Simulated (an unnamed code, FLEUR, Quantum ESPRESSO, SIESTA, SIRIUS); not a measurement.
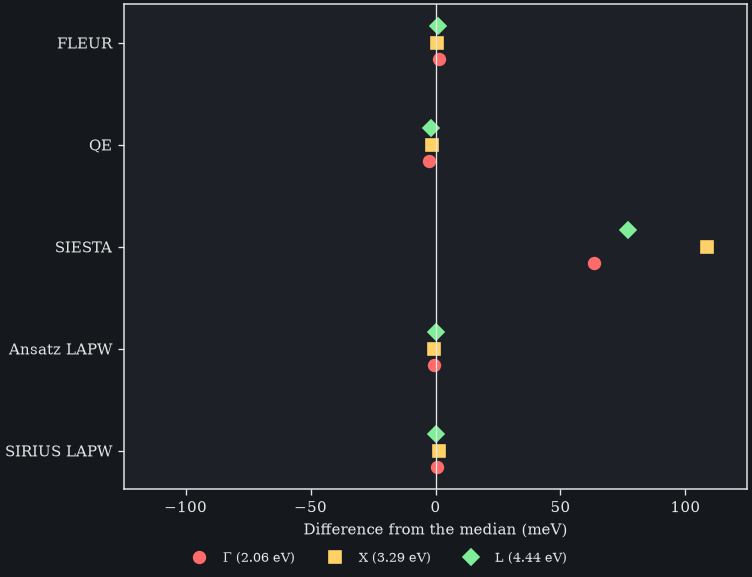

Lowest conduction level at each named k point, counted from the valence-band top at X, for antifluorite-type K2Se, space group Fm-3m, 3 atoms in the primitive cell; cubic a = 7.676 Å. Five programs ran PBEsol (no spin polarisation, no spin-orbit coupling) on the same cell and 6×6×6 k mesh. The plot shows each result less the median of the plane-wave and all-electron runs, which the legend gives.

**What spread should one expect between these programs?**

The plane-wave and all-electron programs (SIRIUS LAPW, Quantum ESPRESSO, FLEUR and unnamed-code LAPW) agree within 5 meV at these points. SIESTA departs by up to +109 meV (at X).

| program | kind | valence electrons | Γ (eV) | X (eV) | L (eV) |
| --- | --- | --- | --- | --- | --- |
| SIRIUS LAPW | all-electron | – | 2.059 | 3.289 | 4.444 |
| unnamed-code LAPW | all-electron | – | 2.058 | 3.287 | 4.444 |
| SIESTA | local basis | 34 | 2.122 | 3.396 | 4.521 |
| Quantum ESPRESSO | plane waves | 24 | 2.056 | 3.286 | 4.442 |
| FLEUR | all-electron | – | 2.060 | 3.288 | 4.445 |

Settings. all-electron FP-LAPW, Fermi-Dirac smearing of 0.05 eV (SIRIUS). all-electron LAPW, Fermi-Dirac smearing of 0.05 eV (unnamed code). PseudoDojo 0.4 standard (PBEsol files), Fermi-Dirac smearing of 0.05 eV (SIESTA 5.4.2). GBRV 1.5 PBEsol, 612 eV cutoff, Fermi-Dirac smearing of 0.05 eV (Quantum ESPRESSO). all-electron, Fermi-Dirac smearing of 0.05 eV (FLEUR MaX-R8.1 (later development tree)).

Spin-orbit coupling is left out, which matters for Se. LDA, GGA and most meta-GGA functionals understate gaps. SIESTA: the basis of atomic orbitals isn't converged, which shifts gaps and empty levels.

Wall time with 3 atoms in the input: PBEsol single point in the unnamed code, 3.2 s on 2 threads. Time covers all that its run computed. The hosts were shared with other jobs. The unnamed code was a development build. The version of Quantum ESPRESSO was 7.5.
